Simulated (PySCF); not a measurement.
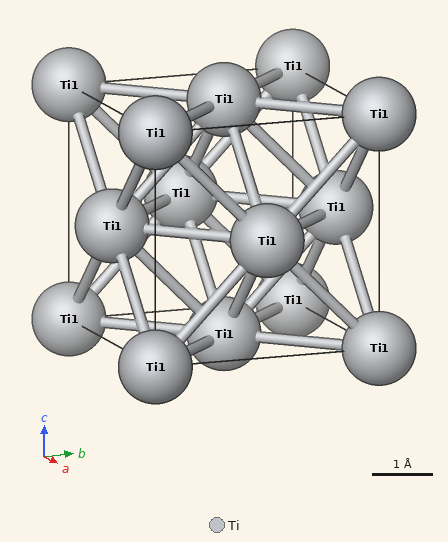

The input geometry (ball-and-stick view of the cell 4 times as large as that of the calculation, set on its symmetry axes, seen slightly off an axis; atoms are numbered from 1 in the order of the input). An atom can appear more than once, as a periodic image.

Ti: converge calculation

System: Ti (Fm-3m, 1 atom in the cell).
Method: Kohn-Sham DFT of a periodic cell in Gaussian orbitals, PBE, DZVP-MOLOPT-SR/GTH-PBE, no spin polarisation (PySCF 2.14.0).

The structure derives from an entry of the Crystallography Open Database. It belongs to a series of runs on one base structure; here: precision = 0.001.

What the program printed
```
Discarded 0 diffused primitive functions, 0 contracted functions
time reversal: False
k-points in IBZ                         weights
  0:  0.000000,  0.000000,  0.000000    1/27
  1:  0.666667,  0.666667,  0.000000    6/27
  2:  0.666667,  0.666667,  0.333333    12/27
  3:  0.666667,  0.666667,  0.666667    8/27

******** <class 'pyscf.pbc.scf.smearing.SmearingKsymAdaptedKRKS'> ********
method = SmearingKsymAdaptedKRKS
initial guess = minao
damping factor = 0
level_shift factor = 0
DIIS = <class 'pyscf.scf.diis.CDIIS'>
diis_start_cycle = 1
diis_space = 8
diis_damp = 0
SCF conv_tol = 1e-07
SCF conv_tol_grad = None
SCF max_cycles = 60
direct_scf = True
direct_scf_tol = 1e-13

******** PBC SCF flags ********
N kpts (BZ) = 27
N kpts (IBZ) = 4
Exchange divergence treatment (exxdiv) = ewald
    madelung (= occupied orbital energy shift) = 0.19919577386037748
    Total energy shift due to Ewald probe charge = -1/2 * Nelec*madelung = -1.19517464316
DF object = <pyscf.pbc.df.fft.FFTDF object>
XC functionals = pbe
small_rho_cutoff = 0
Uniform grid, mesh = [39 39 39]
Set gradient conv threshold to 0.000316228
nelec by numeric integration = 12.001163969618265
init E= -58.3926784520492
    sigma = 0.00183747  Optimized mu = 0.536183245739  entropy = 0.502315852211
nelec by numeric integration = 11.999999983435066
    Total E(T) = -58.1785768734693  Free energy = -58.1794998637782  E0 = -58.1790383686237
cycle= 1 E= -58.1785768734693  delta_E= 0.214  |g|= 0.348  |ddm|= 4.33
    sigma = 0.00183747  Optimized mu = 0.488320519947  entropy = 0.995549394526
nelec by numeric integration = 11.999999990070608
    Total E(T) = -58.1665028215728  Free energy = -58.1683321137187  E0 = -58.1674174676458
cycle= 2 E= -58.1665028215728  delta_E= 0.0121  |g|= 0.438  |ddm|= 2.22
    sigma = 0.00183747  Optimized mu = 0.516814565031  entropy = 0.708053708105
nelec by numeric integration = 11.999999985318263
    Total E(T) = -58.1901566694438  Free energy = -58.1914576968908  E0 = -58.1908071831673
cycle= 3 E= -58.1901566694438  delta_E= -0.0237  |g|= 0.0237  |ddm|= 1.46
    sigma = 0.00183747  Optimized mu = 0.514866044587  entropy = 0.733223679699
nelec by numeric integration = 11.99999998551008
    Total E(T) = -58.1901710570653  Free energy = -58.1915183335801  E0 = -58.1908446953227
cycle= 4 E= -58.1901710570653  delta_E= -1.44e-05  |g|= 0.000637  |ddm|= 0.0678
    sigma = 0.00183747  Optimized mu = 0.514914641115  entropy = 0.732416952843
nelec by numeric integration = 11.999999985503823
    Total E(T) = -58.1901725854815  Free energy = -58.1915183796599  E0 = -58.1908454825707
cycle= 5 E= -58.1901725854815  delta_E= -1.53e-06  |g|= 8.18e-06  |ddm|= 0.00191
    sigma = 0.00183747  Optimized mu = 0.514914091577  entropy = 0.73242796773
nelec by numeric integration = 11.999999985503909
    Total E(T) = -58.1901725652496  Free energy = -58.1915183796674  E0 = -58.1908454724585
cycle= 6 E= -58.1901725652496  delta_E= 2.02e-08  |g|= 5.29e-08  |ddm|= 2.5e-05
    sigma = 0.00183747  Optimized mu = 0.514914098938  entropy = 0.732427842161
```

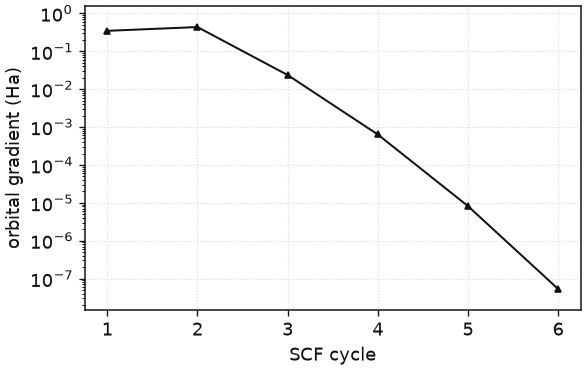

Convergence of the self-consistent field: orbital gradient against the SCF cycle. The residual falls almost steadily, with no more than small rises.

```
nelec by numeric integration = 11.99999998550391
    Total E(T) = -58.1901725654803  Free energy = -58.1915183796674  E0 = -58.1908454725738
Extra cycle  E= -58.1901725654803  delta_E= -2.31e-10  |g|= 6.8e-08  |ddm|= 3.3e-07
converged SCF energy = -58.1901725654803
levels (eV)
k  0.0000  0.0000  0.0000   -44.103 -18.414 -18.414 -18.414 7.792 14.787 14.787 14.787 16.510 16.510 40.957
k  0.6667  0.6667  0.0000   -43.970 -18.957 -18.613 -18.613 11.054 12.651 15.236 16.820 16.820 17.327 28.847
k  0.6667  0.6667  0.3333   -43.936 -18.921 -18.915 -18.586 12.666 12.722 14.079 16.174 17.158 20.890 22.858
k  0.6667  0.6667  0.6667   -44.003 -18.989 -18.486 -18.486 10.569 13.937 14.907 14.907 17.029 17.029 25.375
Mulliken charges [-0.]
 ** Mulliken pop on meta-lowdin orthogonal AOs **
 ** Mulliken pop  **
pop of  0 Ti 3s           1.99821
pop of  0 Ti 4s           0.90997
pop of  0 Ti 5s           0.01421
pop of  0 Ti 3px          1.99958
pop of  0 Ti 3py          1.99958
pop of  0 Ti 3pz          1.99958
pop of  0 Ti 4px          0.01501
pop of  0 Ti 4py          0.01501
pop of  0 Ti 4pz          0.01501
pop of  0 Ti 3dxy         0.63261
pop of  0 Ti 3dyz         0.63261
pop of  0 Ti 3dz^2        0.53803
pop of  0 Ti 3dxz         0.63261
pop of  0 Ti 3dx2-y2      0.53803
pop of  0 Ti 4dxy         0.00782
pop of  0 Ti 4dyz         0.00782
pop of  0 Ti 4dz^2        0.01289
pop of  0 Ti 4dxz         0.00782
pop of  0 Ti 4dx2-y2      0.01289
pop of  0 Ti 4f-3         0.00148
pop of  0 Ti 4f-2         0.00349
pop of  0 Ti 4f-1         0.00094
pop of  0 Ti 4f+0         0.00231
pop of  0 Ti 4f+1         0.00094
pop of  0 Ti 4f+2         0.00011
pop of  0 Ti 4f+3         0.00148
 ** Mulliken atomic charges  **
charge of    0Ti =     -0.00000
```

This output came from the following input.

Input
```python
import json
import numpy as np
from pyscf.pbc import gto, scf, dft, df

cell = gto.Cell()
cell.basis = 'DZVP-MOLOPT-SR-GTH-q12'
cell.pseudo = 'GTH-PBE-q12'
cell.fromfile('Ti.xyz')
cell.ke_cutoff = 236  # hartree
cell.exp_to_discard = 0.02
cell.precision = 0.001
cell.space_group_symmetry = True
cell.symmorphic = False
cell.max_memory = 2940  # MB
cell.verbose = 4
cell.build()

res = {}
kpts = cell.make_kpts([3, 3, 3], space_group_symmetry=True, time_reversal_symmetry=True)
cell.space_group_symmetry = False  # the mesh holds the operations; no search on the supercells of the integral code
mf = dft.KRKS(cell, kpts, xc='pbe')
mf = mf.multigrid_numint()
mf = mf.smearing(sigma=0.00183747, method='fermi')  # hartree
mf.conv_tol = 1e-07
mf.max_cycle = 60

mf.kernel()
res.update(converged=bool(mf.converged), e_tot=mf.e_tot, nelec=cell.nelectron, nao=cell.nao, mesh=list(map(int, cell.mesh)), a=cell.lattice_vectors().tolist(), coords=cell.atom_coords().tolist(),
           mo_energy=[np.real(x).tolist() for x in mf.mo_energy], mo_occ=[np.real(x).tolist() for x in mf.mo_occ])
res.update(e_free=mf.e_free, e_zero=mf.e_zero)
res.update(kpts=kpts.kpts_scaled_ibz.tolist(), weights=kpts.weights_ibz.tolist())
res['parts'] = {k: float(np.real(v)) for k, v in mf.scf_summary.items() if np.isscalar(v)}
json.dump(res, open('results.json', 'w'))
if not mf.converged:
    raise SystemExit('SCF not converged')

print('levels (eV)')
for i, kp in enumerate(res['kpts'][:40]):
    print('k %7.4f %7.4f %7.4f  ' % tuple(kp), ' '.join('%.3f' % (x * 27.211386) for x in res['mo_energy'][i][:11]))

mf = mf.to_khf()  # unfold to the whole mesh
kpts = mf.kpts
# Mulliken populations
dm, s = np.asarray(mf.make_rdm1()), np.asarray(mf.get_ovlp())
sites = cell.aoslice_by_atom()[:, 2:]
tot = np.einsum('kij,kji->i', dm, s).real / len(kpts)
res['mulliken'] = [cell.atom_charge(i) - tot[a0:a1].sum() for i, (a0, a1) in enumerate(sites)]
print('Mulliken charges', np.round(res['mulliken'], 5))
res['meta_lowdin'] = mf.mulliken_meta()[1].tolist()
res['done'] = True
json.dump(res, open('results.json', 'w'))
```

File Ti.xyz
```
1
Lattice="0.0000000000 2.0300000000 2.0300000000 2.0300000000 0.0000000000 2.0300000000 2.0300000000 2.0300000000 0.0000000000" Properties=species:S:1:pos:R:3 pbc="T T T"
Ti     0.0000000000      0.0000000000      0.0000000000
```

Launch command:
```bash
OMP_NUM_THREADS=2 python -u run.py > log
```

Results in brief

- outcome: converged
- space group (tolerance 0.01 Å): Fm-3m (225)
- electrons treated: 12
- free energy: −1583.4719 eV
- total energy: −1583.4353 eV
- Fermi energy: 14.012 eV
- gap on the k-point mesh: none (metallic)
- hardware: 2 threads of Arm Neoverse V1, 24 GiB of memory available, shared host
- wall time: 58 s (CPU time 1.9 min)
- peak memory: 0.48 GiB

Remarks

Settings noted for this run: precision = 0.001. The settings depart from the standard set-up of this series, which can bear on the numbers. Points of doubt noted for this run: coarse mesh.
